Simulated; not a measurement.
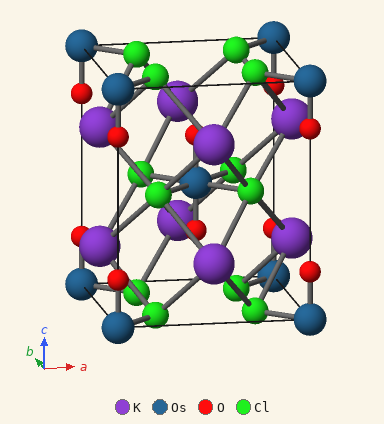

Ball-and-stick representation of a periodic structure, projected slightly off an axis. The edges of the conventional unit cell are marked. Cell: a = 7.09 Å, b = 7.09 Å, c = 8.88 Å, α = 90.00°, β = 90.00°, γ = 90.00°.

The model is a structure as deposited in the Crystallography Open Database, scaled to 104.4 % of the listed volume; its atoms and cell weren't optimised. A calculation with the program used it as input.

> What is this?

Formula: K$_{2}$OsCl$_{4}$O$_{2}$. Space group: I4/mmm (No. 139). Lattice: body-centred tetragonal. Counting shared atoms by their share gives 4 K, 2 Os, 8 Cl, 4 O, or 18 atoms. Each K has eight Cl in a distorted cubic arrangement at about 3.3 Å. The Os atoms are each bonded to four Cl and two O in a distorted octahedral arrangement (about 2.4 Å to Cl, 1.8 Å to O). The coordination shell of O holds one Os at about 1.8 Å. Cl is coordinated by four K and one Os in a distorted square pyramidal arrangement (about 3.3 Å to K, 2.4 Å to Os). With all bonds counted the structure is a three-dimensional framework. Leaving out the bonds to K, what remains is separate OsCl4O2 groups.

Results below were computed with DFT, PAW plane waves, r2SCAN; the settings were cutoff 500 eV, k-points about 0.25 Å⁻¹ apart, Gaussian smearing of 0.019 eV, no spin polarisation.

> What is the electronic character?

A semiconductor at this level, with a gap of 1.83 eV on the k-mesh.

> What are the atomic charges by Bader's partition?

K +0.89 e; Os +2.09 e; Cl -0.57 e; O -0.80 e.

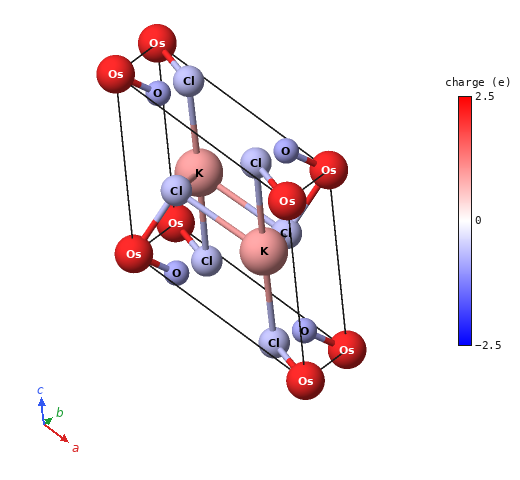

The atoms coloured by those charges. The run's cell of 9 atoms is drawn, so axes and origin can differ from the first picture.

> Is the geometry at rest?

No. The largest force is 1.97 eV/Å, on O. The pressure is -2.6 GPa, so the cell would contract. The stress isn't hydrostatic: its largest component is 5.7 GPa in size.

Time and hardware: the run behind this (9 atoms in its input) needed 98 s of wall time on one thread (processor not recorded). The program was a development build.
